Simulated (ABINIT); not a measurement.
## Geometry relaxation, with input and output: MgSe (part 2 of 2)

The same run, continued: MgSe (Fm-3m, 2 atoms in the cell); Kohn-Sham DFT of a periodic cell, PBE, JTH PAW PBE v2.0, no spin polarisation (ABINIT 10.8.3); cutoff 517.02 eV, 8×8×8 k-mesh, fermi-dirac of 0.05 eV. The structure derives from an entry of the Crystallography Open Database.

Geometry of the input (Å; fractional positions):
```
0.0000  2.7255  2.7255
2.7255  0.0000  2.7255
2.7255  2.7255  0.0000
Se 0.5000  0.5000  0.5000
Mg 0.0000  0.0000  0.0000
```

## What the program printed, continued
```
 Cartesian coordinates (xcart) [bohr]
  5.16153650751206E+00  5.16153650751207E+00  5.16153650751206E+00
  0.00000000000000E+00  0.00000000000000E+00  0.00000000000000E+00
 Reduced coordinates (xred)
  5.00000000000000E-01  5.00000000000000E-01  5.00000000000000E-01
  0.00000000000000E+00  0.00000000000000E+00  0.00000000000000E+00
 Cartesian forces (fcart) [Ha/bohr]; max,rms= 0.00000E+00 0.00000E+00 (free atoms)
 -0.00000000000000E+00 -0.00000000000000E+00 -0.00000000000000E+00
 -0.00000000000000E+00 -0.00000000000000E+00 -0.00000000000000E+00
 Gradient of E wrt nuclear positions in reduced coordinates (gred)
  0.00000000000000E+00  0.00000000000000E+00  0.00000000000000E+00
  0.00000000000000E+00  0.00000000000000E+00  0.00000000000000E+00
 Scale of Primitive Cell (acell) [bohr]
  7.29951493160742E+00  7.29951493160742E+00  7.29951493160742E+00
 Real space primitive translations (rprimd) [bohr]
  0.00000000000000E+00  5.16153650751207E+00  5.16153650751207E+00
  5.16153650751207E+00  0.00000000000000E+00  5.16153650751207E+00
  5.16153650751207E+00  5.16153650751207E+00  0.00000000000000E+00
 Unitary Cell Volume (ucvol) [Bohr^3]=  2.75021727705816E+02
 Angles (23,13,12)= [degrees]
  6.00000000000000E+01  6.00000000000000E+01  6.00000000000000E+01
 Lengths [Bohr]
  7.29951493160742E+00  7.29951493160742E+00  7.29951493160742E+00
 Stress tensor in cartesian coordinates (strten) [Ha/bohr^3]
 -5.65487950533461E-05  0.00000000000000E+00  0.00000000000000E+00
  0.00000000000000E+00 -5.65487950533478E-05  0.00000000000000E+00
  0.00000000000000E+00  0.00000000000000E+00 -5.65487950533444E-05
 Total energy (etotal) [Ha]= -7.32438686268004E+01

 Difference of energy with previous step (new-old):
           Absolute (Ha)=-1.11690E-04
           Relative     =-1.52490E-06

--- Iteration: ( 3/60) Internal Cycle: (1/1)
--------------------------------------------------------------------------------

---SELF-CONSISTENT-FIELD CONVERGENCE--------------------------------------------

--- !BeginCycle
iteration_state: {dtset: 1, itime: 3, icycle: 1, }
solver: {iscf: 17, nstep: 100, nline: 4, wfoptalg: 10, }
tolerances: {tolvrs: 1.00E-09, }
...

     iter   Etot(hartree)      deltaE(h)  residm     nres2
 ETOT  1  -73.248619974252    -7.325E+01 8.699E-04 9.847E-01
 ETOT  2  -73.244849125352     3.771E-03 1.782E-06 1.498E-01
 ETOT  3  -73.244177211103     6.719E-04 1.714E-05 2.547E-02
 ETOT  4  -73.244067914610     1.093E-04 4.838E-06 1.423E-03
 ETOT  5  -73.244065350084     2.565E-06 2.503E-07 5.876E-05
 ETOT  6  -73.244065635924    -2.858E-07 9.015E-09 5.763E-06
 ETOT  7  -73.244065675422    -3.950E-08 1.357E-09 3.527E-07
 ETOT  8  -73.244065678562    -3.140E-09 2.163E-10 5.956E-09
 ETOT  9  -73.244065678568    -5.898E-12 3.794E-12 6.717E-10

 At SCF step    9       nres2   =  6.72E-10 < tolvrs=  1.00E-09 =>converged.

 Cartesian components of stress tensor (hartree/bohr^3)
  sigma(1 1)= -3.12649215E-06  sigma(3 2)=  0.00000000E+00
  sigma(2 2)= -3.12649215E-06  sigma(3 1)=  0.00000000E+00
  sigma(3 3)= -3.12649215E-06  sigma(2 1)=  0.00000000E+00

--- !ResultsGS
iteration_state: {dtset: 1, itime: 3, icycle: 1, }
comment   : Summary of ground state results
lattice_vectors:
- [  0.0000000,   5.2040452,   5.2040452, ]
- [  5.2040452,   0.0000000,   5.2040452, ]
- [  5.2040452,   5.2040452,   0.0000000, ]
lattice_lengths: [   7.35963,    7.35963,    7.35963, ]
lattice_angles: [ 60.000,  60.000,  60.000, ] # degrees, (23, 13, 12)
lattice_volume:   2.8187280E+02
convergence: {deltae: -5.898E-12, res2:  6.717E-10, residm:  3.794E-12, diffor: null, }
etotal    :  -7.32440657E+01
entropy   :   0.00000000E+00
fermie    :   1.16137938E-01
cartesian_stress_tensor: # hartree/bohr^3
- [ -3.12649215E-06,   0.00000000E+00,   0.00000000E+00, ]
- [  0.00000000E+00,  -3.12649215E-06,   0.00000000E+00, ]
- [  0.00000000E+00,   0.00000000E+00,  -3.12649215E-06, ]
pressure_GPa:   9.1985E-02
xred      :
- [  5.0000E-01,   5.0000E-01,   5.0000E-01, Se]
- [  0.0000E+00,   0.0000E+00,   0.0000E+00, Mg]
cartesian_forces: # hartree/bohr
- [ -0.00000000E+00,  -0.00000000E+00,  -0.00000000E+00, ]
- [ -0.00000000E+00,  -0.00000000E+00,  -0.00000000E+00, ]
force_length_stats: {min:   0.00000000E+00, max:   0.00000000E+00, mean:   0.00000000E+00, }
...

 Integrated electronic density in atomic spheres:
 ------------------------------------------------
 Atom  Sphere_radius  Integrated_density
    1        2.21132          4.04179381
    2        1.90158          8.17851727

---OUTPUT-----------------------------------------------------------------------

 Cartesian coordinates (xcart) [bohr]
  5.20404517412459E+00  5.20404517412459E+00  5.20404517412459E+00
  0.00000000000000E+00  0.00000000000000E+00  0.00000000000000E+00
 Reduced coordinates (xred)
  5.00000000000000E-01  5.00000000000000E-01  5.00000000000000E-01
  0.00000000000000E+00  0.00000000000000E+00  0.00000000000000E+00
 Cartesian forces (fcart) [Ha/bohr]; max,rms= 0.00000E+00 0.00000E+00 (free atoms)
 -0.00000000000000E+00 -0.00000000000000E+00 -0.00000000000000E+00
 -0.00000000000000E+00 -0.00000000000000E+00 -0.00000000000000E+00
 Gradient of E wrt nuclear positions in reduced coordinates (gred)
  0.00000000000000E+00  0.00000000000000E+00  0.00000000000000E+00
  0.00000000000000E+00  0.00000000000000E+00  0.00000000000000E+00
 Scale of Primitive Cell (acell) [bohr]
  7.35963126444925E+00  7.35963126444925E+00  7.35963126444925E+00
 Real space primitive translations (rprimd) [bohr]
  0.00000000000000E+00  5.20404517412459E+00  5.20404517412459E+00
  5.20404517412459E+00  0.00000000000000E+00  5.20404517412459E+00
  5.20404517412459E+00  5.20404517412459E+00  0.00000000000000E+00
 Unitary Cell Volume (ucvol) [Bohr^3]=  2.81872799721491E+02
 Angles (23,13,12)= [degrees]
  6.00000000000000E+01  6.00000000000000E+01  6.00000000000000E+01
 Lengths [Bohr]
  7.35963126444925E+00  7.35963126444925E+00  7.35963126444925E+00
 Stress tensor in cartesian coordinates (strten) [Ha/bohr^3]
 -3.12649214756662E-06  0.00000000000000E+00  0.00000000000000E+00
  0.00000000000000E+00 -3.12649214756489E-06  0.00000000000000E+00
  0.00000000000000E+00  0.00000000000000E+00 -3.12649214756489E-06
 Total energy (etotal) [Ha]= -7.32440656785678E+01

 Difference of energy with previous step (new-old):
           Absolute (Ha)=-1.97052E-04
           Relative     =-2.69035E-06

--- Iteration: ( 4/60) Internal Cycle: (1/1)
--------------------------------------------------------------------------------

---SELF-CONSISTENT-FIELD CONVERGENCE--------------------------------------------

--- !BeginCycle
iteration_state: {dtset: 1, itime: 4, icycle: 1, }
solver: {iscf: 17, nstep: 100, nline: 4, wfoptalg: 10, }
tolerances: {tolvrs: 1.00E-09, }
...

     iter   Etot(hartree)      deltaE(h)  residm     nres2
 ETOT  1  -73.244081884641    -7.324E+01 3.252E-06 3.482E-03
 ETOT  2  -73.244069008005     1.288E-05 7.793E-09 5.260E-04
 ETOT  3  -73.244066730126     2.278E-06 6.228E-08 8.858E-05
 ETOT  4  -73.244066349176     3.809E-07 1.699E-08 4.576E-06
 ETOT  5  -73.244066340042     9.134E-09 7.806E-10 1.976E-07
 ETOT  6  -73.244066340724    -6.818E-10 2.710E-11 1.731E-08
 ETOT  7  -73.244066340767    -4.285E-11 4.227E-12 9.822E-10

 At SCF step    7       nres2   =  9.82E-10 < tolvrs=  1.00E-09 =>converged.

 Cartesian components of stress tensor (hartree/bohr^3)
  sigma(1 1)= -4.69140901E-08  sigma(3 2)=  0.00000000E+00
  sigma(2 2)= -4.69140901E-08  sigma(3 1)=  0.00000000E+00
  sigma(3 3)= -4.69140901E-08  sigma(2 1)=  0.00000000E+00

--- !ResultsGS
iteration_state: {dtset: 1, itime: 4, icycle: 1, }
comment   : Summary of ground state results
lattice_vectors:
- [  0.0000000,   5.2065987,   5.2065987, ]
- [  5.2065987,   0.0000000,   5.2065987, ]
- [  5.2065987,   5.2065987,   0.0000000, ]
lattice_lengths: [   7.36324,    7.36324,    7.36324, ]
lattice_angles: [ 60.000,  60.000,  60.000, ] # degrees, (23, 13, 12)
lattice_volume:   2.8228792E+02
convergence: {deltae: -4.285E-11, res2:  9.822E-10, residm:  4.227E-12, diffor: null, }
etotal    :  -7.32440663E+01
entropy   :   0.00000000E+00
fermie    :   1.15694749E-01
cartesian_stress_tensor: # hartree/bohr^3
- [ -4.69140901E-08,   0.00000000E+00,   0.00000000E+00, ]
- [  0.00000000E+00,  -4.69140901E-08,   0.00000000E+00, ]
- [  0.00000000E+00,   0.00000000E+00,  -4.69140901E-08, ]
pressure_GPa:   1.3803E-03
xred      :
- [  5.0000E-01,   5.0000E-01,   5.0000E-01, Se]
- [  0.0000E+00,   0.0000E+00,   0.0000E+00, Mg]
cartesian_forces: # hartree/bohr
- [ -0.00000000E+00,  -0.00000000E+00,  -0.00000000E+00, ]
- [ -0.00000000E+00,  -0.00000000E+00,  -0.00000000E+00, ]
force_length_stats: {min:   0.00000000E+00, max:   0.00000000E+00, mean:   0.00000000E+00, }
...

 Integrated electronic density in atomic spheres:
 ------------------------------------------------
 Atom  Sphere_radius  Integrated_density
    1        2.21132          4.04445560
    2        1.90158          8.17877712

---OUTPUT-----------------------------------------------------------------------

 Cartesian coordinates (xcart) [bohr]
  5.20659865141741E+00  5.20659865141741E+00  5.20659865141741E+00
  0.00000000000000E+00  0.00000000000000E+00  0.00000000000000E+00
 Reduced coordinates (xred)
  5.00000000000000E-01  5.00000000000000E-01  5.00000000000000E-01
  0.00000000000000E+00  0.00000000000000E+00  0.00000000000000E+00
 Cartesian forces (fcart) [Ha/bohr]; max,rms= 0.00000E+00 0.00000E+00 (free atoms)
 -0.00000000000000E+00 -0.00000000000000E+00 -0.00000000000000E+00
 -0.00000000000000E+00 -0.00000000000000E+00 -0.00000000000000E+00
 Gradient of E wrt nuclear positions in reduced coordinates (gred)
  0.00000000000000E+00  0.00000000000000E+00  0.00000000000000E+00
  0.00000000000000E+00  0.00000000000000E+00  0.00000000000000E+00
 Scale of Primitive Cell (acell) [bohr]
  7.36324242666797E+00  7.36324242666797E+00  7.36324242666797E+00
 Real space primitive translations (rprimd) [bohr]
  0.00000000000000E+00  5.20659865141741E+00  5.20659865141741E+00
  5.20659865141741E+00  0.00000000000000E+00  5.20659865141741E+00
  5.20659865141741E+00  5.20659865141741E+00  0.00000000000000E+00
 Unitary Cell Volume (ucvol) [Bohr^3]=  2.82287924297257E+02
 Angles (23,13,12)= [degrees]
  6.00000000000000E+01  6.00000000000000E+01  6.00000000000000E+01
 Lengths [Bohr]
  7.36324242666797E+00  7.36324242666797E+00  7.36324242666797E+00
 Stress tensor in cartesian coordinates (strten) [Ha/bohr^3]
 -4.69140900710707E-08  0.00000000000000E+00  0.00000000000000E+00
  0.00000000000000E+00 -4.69140900728054E-08  0.00000000000000E+00
  0.00000000000000E+00  0.00000000000000E+00 -4.69140900780096E-08
 Total energy (etotal) [Ha]= -7.32440663407670E+01

 Difference of energy with previous step (new-old):
           Absolute (Ha)=-6.62199E-07
           Relative     =-9.04100E-09

 At Broyd/MD step   4, gradients are converged :
  max grad (force/stress) = 4.6914E-06 < tolmxf= 5.0000E-05 ha/bohr (free atoms)

================================================================================

 ----iterations are completed or convergence reached----

 Mean square residual over all n,k,spin=   49.925E-14; max=  42.267E-13
 reduced coordinates (array xred) for    2 atoms
       0.500000000000      0.500000000000      0.500000000000
       0.000000000000      0.000000000000      0.000000000000
 rms dE/dt=  0.0000E+00; max dE/dt=  0.0000E+00; dE/dt below (all hartree)
    1       0.000000000000      0.000000000000      0.000000000000
    2       0.000000000000      0.000000000000      0.000000000000

 cartesian coordinates (angstrom) at end:
    1      2.75521335077922     2.75521335077922     2.75521335077922
    2      0.00000000000000     0.00000000000000     0.00000000000000

 cartesian forces (hartree/bohr) at end:
    1     -0.00000000000000    -0.00000000000000    -0.00000000000000
    2     -0.00000000000000    -0.00000000000000    -0.00000000000000
 frms,max,avg= 0.0000000E+00 0.0000000E+00   0.000E+00  0.000E+00  0.000E+00 h/b

 cartesian forces (eV/Angstrom) at end:
    1     -0.00000000000000    -0.00000000000000    -0.00000000000000
    2     -0.00000000000000    -0.00000000000000    -0.00000000000000
 frms,max,avg= 0.0000000E+00 0.0000000E+00   0.000E+00  0.000E+00  0.000E+00 e/A
 length scales=  7.363242426668  7.363242426668  7.363242426668 bohr
              =  3.896460087903  3.896460087903  3.896460087903 angstroms
 Fermi (or HOMO) energy (hartree) =   0.11569   Average Vxc (hartree)=  -0.34700
 Eigenvalues (hartree) for nkpt=  29  k points:
 kpt#   1, nband= 12, wtk=  0.00195, kpt=  0.0000  0.0000  0.0000 (reduced coord)
  -2.68720   -1.46531   -1.46531   -1.46531   -0.38645    0.08269    0.08269    0.08269
   0.17057    0.35601    0.35601    0.35601
      occupation numbers for kpt#   1
   2.00000    2.00000    2.00000    2.00000    2.00000    2.00000    2.00000    2.00000
   0.00000    0.00000    0.00000    0.00000
 prteigrs : prtvol=0 or 1, do not print more k-points.

--- !EnergyTerms
iteration_state     : {dtset: 1, itime: 4, icycle: 1, }
comment             : Components of total free energy in Hartree
kinetic             :  6.93958398462597E+00
hartree             :  1.65114637805658E+01
xc                  : -7.55483375461897E+00
Ewald energy        : -3.62189040658924E+01
psp_core            :  2.42558393363432E+00
local_psp           : -4.95326393975266E+01
PAW spherical_terms : -5.81431748238016E+00
internal            : -7.32440630015921E+01
'-kT*entropy'       : -3.55336214329340E-11
total_energy        : -7.32440630016276E+01
total_energy_eV     : -1.99307248856226E+03
...

--- !EnergyTermsDC
iteration_state     : {dtset: 1, itime: 4, icycle: 1, }
comment             : '"Double-counting" decomposition of free energy'
band_energy         : -1.48463369593098E+01
Ewald energy        : -3.62189040658924E+01
psp_core            :  2.42558393363432E+00
xc_dc               : -1.88731863133799E+01
PAW spherical_terms : -5.73122293578368E+00
internal            : -7.32440663407315E+01
'-kT*entropy'       : -3.55336214329340E-11
total_energy_dc     : -7.32440663407670E+01
total_energy_dc_eV  : -1.99307257942487E+03
...

--- !EnergyTermsWithPAWCore
iteration_state     : {dtset: 1, itime: 4, icycle: 1, }
comment             : 'Components of total free energy, including PAW core contributions'
Total energy        : -2.63051722218373E+03
Total energy DC     : -2.63051722552287E+03
Total energy (eV)   : -7.15800201595465E+04
Total energy DC (eV): -7.15800202504091E+04
...

 Cartesian components of stress tensor (hartree/bohr^3)
  sigma(1 1)= -4.69140901E-08  sigma(3 2)=  0.00000000E+00
  sigma(2 2)= -4.69140901E-08  sigma(3 1)=  0.00000000E+00
  sigma(3 3)= -4.69140901E-08  sigma(2 1)=  0.00000000E+00

-Cartesian components of stress tensor (GPa)         [Pressure=  1.3803E-03 GPa]
- sigma(1 1)= -1.38026018E-03  sigma(3 2)=  0.00000000E+00
- sigma(2 2)= -1.38026018E-03  sigma(3 1)=  0.00000000E+00
- sigma(3 3)= -1.38026018E-03  sigma(2 1)=  0.00000000E+00

== END DATASET(S) ==============================================================
================================================================================

 -outvars: echo values of variables after computation  --------
            acell      7.3632424267E+00  7.3632424267E+00  7.3632424267E+00 Bohr
           etotal     -7.3244066341E+01
            fcart     -0.0000000000E+00 -0.0000000000E+00 -0.0000000000E+00
                      -0.0000000000E+00 -0.0000000000E+00 -0.0000000000E+00
            rprim      0.0000000000E+00  7.0710678119E-01  7.0710678119E-01
                       7.0710678119E-01  0.0000000000E+00  7.0710678119E-01
                       7.0710678119E-01  7.0710678119E-01  0.0000000000E+00
           strten     -4.6914090071E-08 -4.6914090073E-08 -4.6914090078E-08
                       0.0000000000E+00  0.0000000000E+00  0.0000000000E+00
           xangst      2.7552133508E+00  2.7552133508E+00  2.7552133508E+00
                       0.0000000000E+00  0.0000000000E+00  0.0000000000E+00
             xred      5.0000000000E-01  5.0000000000E-01  5.0000000000E-01
                       0.0000000000E+00  0.0000000000E+00  0.0000000000E+00
 Calculation completed.
```

## Trajectory as extended XYZ (Å, eV, eV/Å), 4 frames, from step=0 to step=3
```
2
Lattice="0.0000 2.7255 2.7255 2.7255 0.0000 2.7255 2.7255 2.7255 0.0000" Properties=species:S:1:pos:R:3:forces:R:3 step=0 energy=-1993.06416
Se    2.7255    2.7255    2.7255    0.0000   0.0000   0.0000
Mg    0.0000    0.0000    0.0000    0.0000   0.0000   0.0000
2
Lattice="0.0000 2.7314 2.7314 2.7314 0.0000 2.7314 2.7314 2.7314 0.0000" Properties=species:S:1:pos:R:3:forces:R:3 step=1 energy=-1993.06720
Se    2.7314    2.7314    2.7314    0.0000   0.0000   0.0000
Mg    0.0000    0.0000    0.0000    0.0000   0.0000   0.0000
2
Lattice="0.0000 2.7539 2.7539 2.7539 0.0000 2.7539 2.7539 2.7539 0.0000" Properties=species:S:1:pos:R:3:forces:R:3 step=2 energy=-1993.07256
Se    2.7539    2.7539    2.7539    0.0000   0.0000   0.0000
Mg    0.0000    0.0000    0.0000    0.0000   0.0000   0.0000
2
Lattice="0.0000 2.7552 2.7552 2.7552 0.0000 2.7552 2.7552 2.7552 0.0000" Properties=species:S:1:pos:R:3:forces:R:3 step=3 energy=-1993.07258
Se    2.7552    2.7552    2.7552    0.0000   0.0000   0.0000
Mg    0.0000    0.0000    0.0000    0.0000   0.0000   0.0000
```

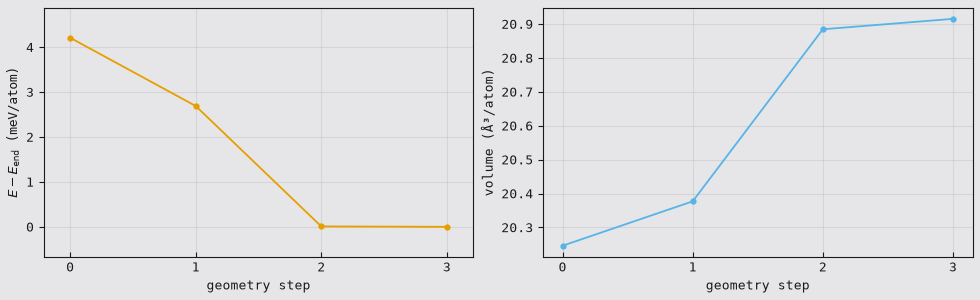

Fig. 1: Progress of the relaxation, step by step (steps are counted from 0).

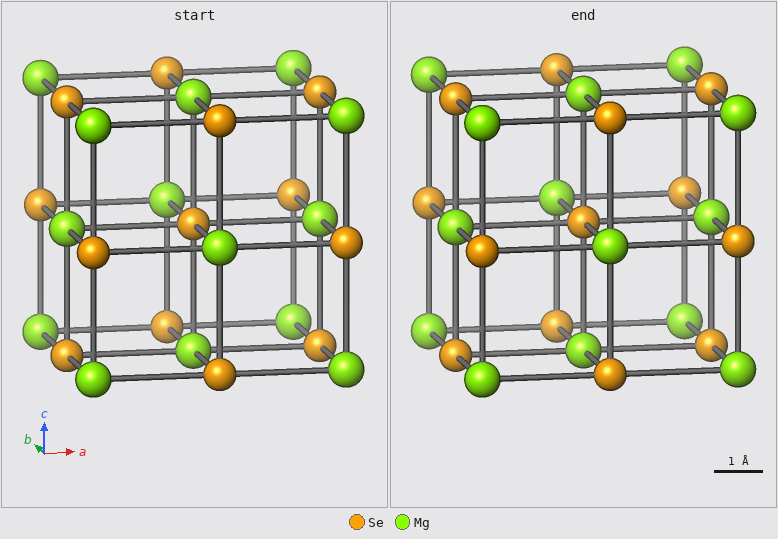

Fig. 2: Before (left) and after (right) the relaxation, at one scale (ball-and-stick view of the cell 4 times as large as that of the calculation, set on its symmetry axes, seen slightly off an axis). After 3 geometry steps the energy has fallen by 4.2 meV per atom. All forces vanish by symmetry, so only the cell relaxes. The atoms keep their places relative to the cell (all moves are under 0.005 Å). The drawn cell changes as follows: a = b = c 5.451 → 5.510 Å (+1.1 %); the volume changes by +3.3 %. Among the contacts that change: Se1–Mg2 2.726 → 2.755 Å. The space group stays Fm-3m (No. 225). (Atoms are counted from 1 in the order of the input.)

## Results in brief

```csv
quantity,value
outcome,converged
space group (tolerance 0.01 Å),Fm-3m (225)
electrons treated,16
free energy,−1993.0726 eV
Fermi energy,3.148 eV
gap on the k-point mesh,1.75 eV
pressure,0.00 GPa
final volume,41.83 Å³
largest force (length of the vector) at the end,under 0.001 eV/Å
final cell,"a = 3.896 Å, b = 3.896 Å, c = 3.896 Å, α = 60.00°, β = 60.00°, γ = 60.00°"
hardware,"1 thread of Arm Neoverse V1, 24 GiB of memory available, shared host"
```
